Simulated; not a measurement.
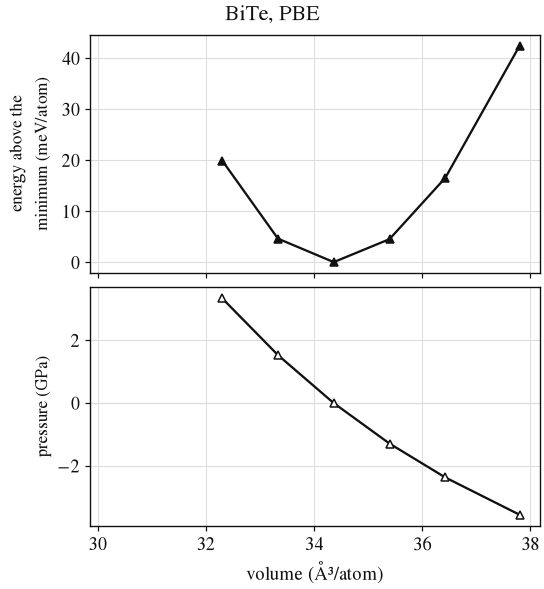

The figure shows the energy above the minimum and pressure against volume for BiTe, space group Fm-3m (No. 225).

Cell as given: a = 4.598 Å, b = 4.598 Å, c = 4.598 Å, α = 60.00°, β = 60.00°, γ = 60.00°; 2 atoms.

Method: third-order Birch-Murnaghan fit to density functional energies at scaled volumes of the given relaxed cell, shape and atoms relaxed at each volume (as far as symmetry leaves them free); energies count from the fitted minimum; plane waves with PAW datasets, Γ-centred k mesh. Level: PBE, no spin polarisation.

| setting | value |
| --- | --- |
| wave cutoff | 420 eV |
| k mesh | 12×12×12 |
| occupations | Gaussian |
| smearing width | 0.1 eV |

The points at volume 30.242 Å³/atom and 31.273 Å³/atom are left out of the plot. What values does the calculation give there?

```tsv
volume (Å³/atom)	energy above the minimum (meV/atom)	pressure (GPa)
30.242	91.4	8.07
31.273	48.0	5.49
```

Timing: 8 of the runs behind this (inputs of 2 atoms) needed 2.6 to 4.2 s of wall time each (median 2.9 s), on 1 to 2 threads of AMD EPYC 9R45 (Zen 5) or Intel Xeon 6975P-C (Granite Rapids). The hosts were shared, so the times are rough. The program was a development build.
